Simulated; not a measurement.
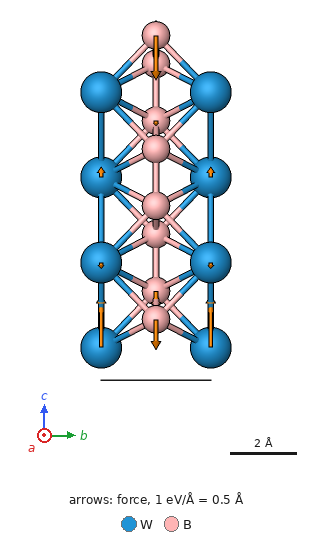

Starting geometry of a slab of composition B2W (cut from the P6/mmm phase) with the computed forces as orange arrows. A ball-and-stick model of the 2 × 1 repeat of the cell, outlined in the plane, without the vacuum, seen along the a axis.

The slab is the (1 0 0) face of B2W.

Theory: DFT PBE, scalar-relativistic, plane waves, PAW.

Input
```yaml
crystal:
  lattice:
    - [3.0198130342, 0.0, 0.0]
    - [0.0, 3.3659609279, 0.0]
    - [0.0, 0.0, 24.589194275]
  atoms:
    - { symbol: W, position: [0.5, 0.0, 0.3050120275] }
    - { symbol: B, position: [0.0, 0.5, 0.3404643861] }
    - { symbol: B, position: [0.5, 0.5, 0.3759167448] }
    - { symbol: W, position: [0.0, 0.0, 0.4113691034] }
    - { symbol: B, position: [0.5, 0.5, 0.446821462] }
    - { symbol: B, position: [0.0, 0.5, 0.4822738207] }
    - { symbol: W, position: [0.5, 0.0, 0.5177261793] }
    - { symbol: B, position: [0.0, 0.5, 0.553178538] }
    - { symbol: B, position: [0.5, 0.5, 0.5886308966] }
    - { symbol: W, position: [0.0, 0.0, 0.6240832552] }
    - { symbol: B, position: [0.5, 0.5, 0.6595356139] }
    - { symbol: B, position: [0.0, 0.5, 0.6949879725] }
basis:
  ecutwfc: 420
kpoints:
  mp_grid: { grid: [11, 10, 1] }
hamiltonian:
  xc: pbe
scf:
  occupations: { method: gaussian, width: 0.1 }
output:
  forces: true
  eigenvalues: true
  write_density: true
  write_potential: true
  elf: true
  volumetric_format: npy
relax:
  adjacent_minimum: "off"
  f_tol: 0.02
  max_steps: 60
efield:
  axis: 3
  dipole_correction: true
  ramp_width: 0.04
```

Run as
```bash
dft run input.yaml --threads 2 --pin off --max-ram 5632MiB --backend cpu --events-out ev --progress --plain --runs-dir out
```

**Is this structure relaxed? If not, where do the atoms go?**

It isn't relaxed: the largest force vector, on W1, is 3.29 eV/Å. The final displacements follow the starting forces only in part (cosine between the two patterns 0.79). The atom that moves furthest relative to the layer's centre is B2 (0.55 Å along the normal (−c)). By element the largest moves are B 0.55 Å, W 0.25 Å. The lattice vectors keep their values. Near-neighbour distances that change, for instance: B2–W4 2.423 → 2.872 Å, B2–B3 1.743 → 2.043 Å, W1–B3 2.423 → 2.221 Å, W1–W4 3.020 → 2.836 Å. Among the angles between lasting bonds that change: B11–B12–B11 120.0° → 144.4°, W10–B12–B11 68.9° → 77.9°, W10–B12–W10 88.0° → 93.1°. After 8 geometry steps the energy has fallen by 1.520 eV per cell of the calculation. The largest force component goes from 3.3 to 0.009 eV/Å.

Run time: the PBE relaxation behind this (12 atoms in its input) took 4.9 min on 2 threads of Arm Neoverse V1, with a peak memory of 0.7 GiB. The host was shared, so the time is rough. The program was a development build.
